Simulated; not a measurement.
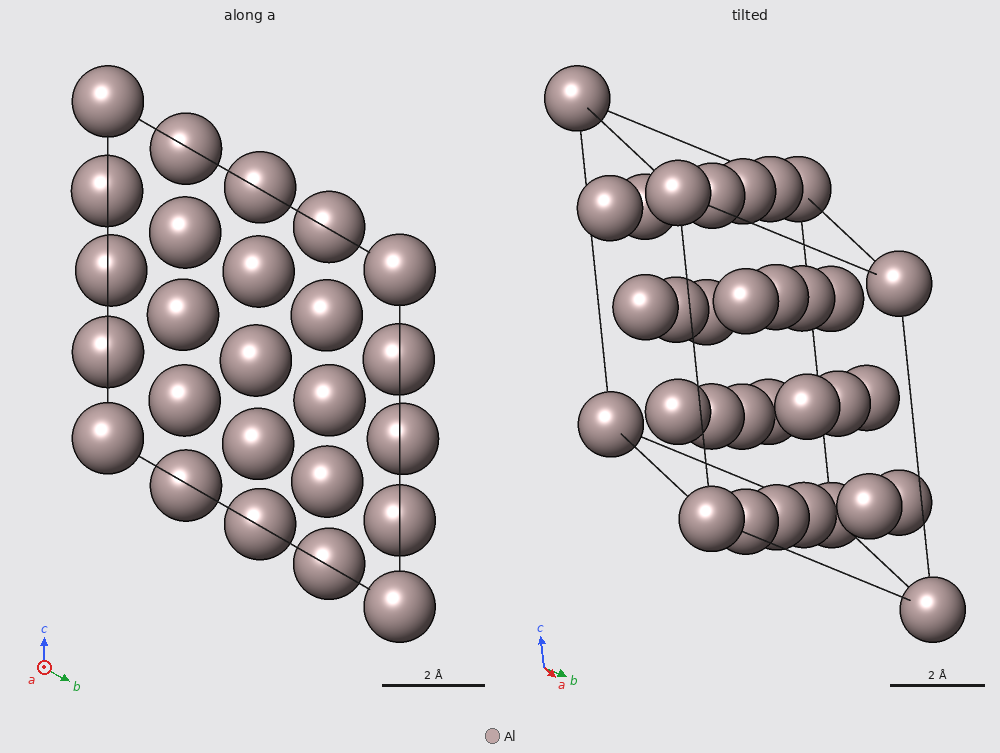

Structure drawing (spheres-only), viewed along the a axis and slightly off an axis. The lines enclose the unit cell; boundary atoms appear with their images.

Al, a = 7.01 Å, b = 7.01 Å, c = 7.01 Å, α = 109.47°, β = 109.47°, γ = 109.47°.

Calculation details: unnamed code, DFT PBEsol, scalar-relativistic, plane waves, PAW; E_cut = 420 eV, a 6×6×6 sampling of the Brillouin zone, Fermi-Dirac smearing of 0.05 eV, no spin polarisation.

What is the electronic character?

Answer. No gap: in this calculation bands cross the Fermi level.

Would the cell expand or shrink if it could?

Answer. The computed pressure is -1.6 GPa (stretched: it would shrink).

The structure was taken from a structure as deposited in the Crystallography Open Database. Later steps of the study changed the cell or its atoms. It went into a calculation with the program.

Timing: the PBEsol single point behind this (16 atoms in its input) needed 15 s of wall time on 4 threads (processor not recorded). The program was a development build.
